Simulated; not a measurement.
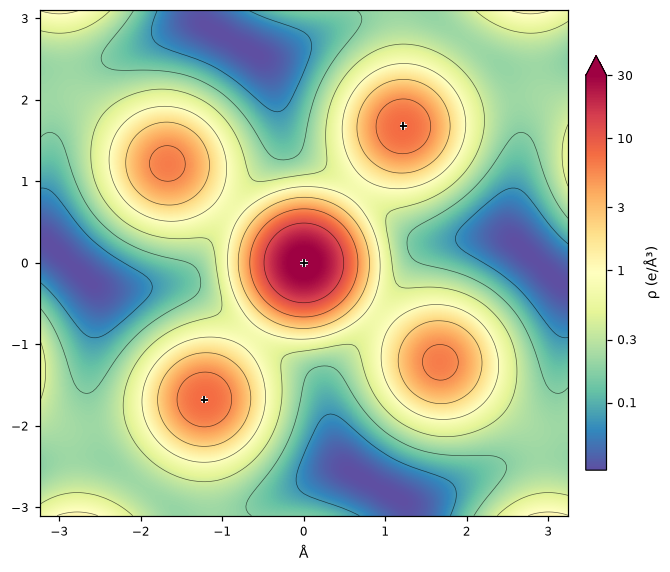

The valence electron density on a plane through atoms (crosses mark nuclei in the plane).

Method: DFT PBE, scalar-relativistic, plane waves, PAW.

Candidates:
A. Ag, a = 4.15 Å, b = 4.15 Å, c = 4.15 Å, α = 90.00°, β = 90.00°, γ = 90.00°. Space group Fm-3m; computed without spin polarisation.
B. Zr2Ni, a = 6.26 Å, b = 6.26 Å, c = 4.97 Å, α = 90.00°, β = 90.00°, γ = 90.00°. Space group I4/mcm; changed on purpose from its base cell (volume × 0.88, shape and atoms relaxed); computed pressure about 19 GPa in this cell; computed without spin polarisation.
C. HfO2, a = 4.81 Å, b = 4.81 Å, c = 3.21 Å, α = 90.00°, β = 90.00°, γ = 90.00°. Space group P4₂/mnm; a cell that goes back to a database of computed crystals (as listed there, or changed since), not necessarily the ambient phase; computed pressure about 8 GPa in this cell.

Question: Which system is this?

Answer: Candidate C: HfO2 on the (111) plane of the conventional cell, which holds Hf and O. Hf–O (2.07 Å): ρ at the midpoint is about 0.78 e/Å³.

Cost: 3 timed runs behind this needed 13 s to 1.9 min of wall time each, on one thread of Intel Xeon Platinum 8375C (Ice Lake), where recorded. Some hosts were shared, and the program was a development build.
